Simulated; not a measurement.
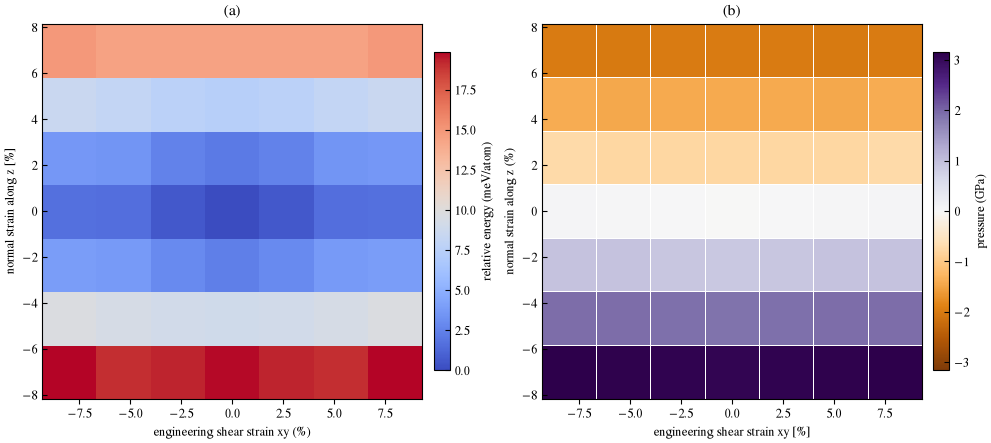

In (I4/mmm, No. 139; 1 atom in the cell). The energy is mapped over two homogeneous strains (x along [1 0 0], y along [0 1 0], z along [0 0 1] of the conventional cell). Coordinates scanned: (1) engineering shear strain xy; (2) normal strain along z. Nothing is relaxed (symmetry fixes all fractional coordinates). The scan uses a 7 × 7 grid; 28 points were computed and 21 follow by symmetry. Points are written as (first, second). Energies: meV/atom, counted from the lowest grid point. All numbers below come from an electronic-structure code, DFT PBE, scalar-relativistic, plane waves, PAW. Settings: cutoff 420 eV, k-mesh 18×18×18, gaussian smearing 0.15 eV, no spin polarisation.

Panel (a) is the energy and panel (b) the computed pressure on the same grid.

The picture shows one coloured cell a grid point.

### How does the pressure vary over the map, and what is it at the lowest grid point?

It runs from −2.01 GPa at (−5.3 %, 7.00 %) to 3.16 GPa at (−8.0 %, −7.00 %). At the lowest grid point, (0.0 %, 0.00 %), it is −0.01 GPa.

Run time: the run behind this took 6.6 min on one thread of Arm Neoverse V1. The command was `dft run input.yaml --threads 1 --pin off --max-ram 2048MiB --backend cpu --events-out ev --progress --plain --runs-dir out`. The host was shared, and the program was a development build.
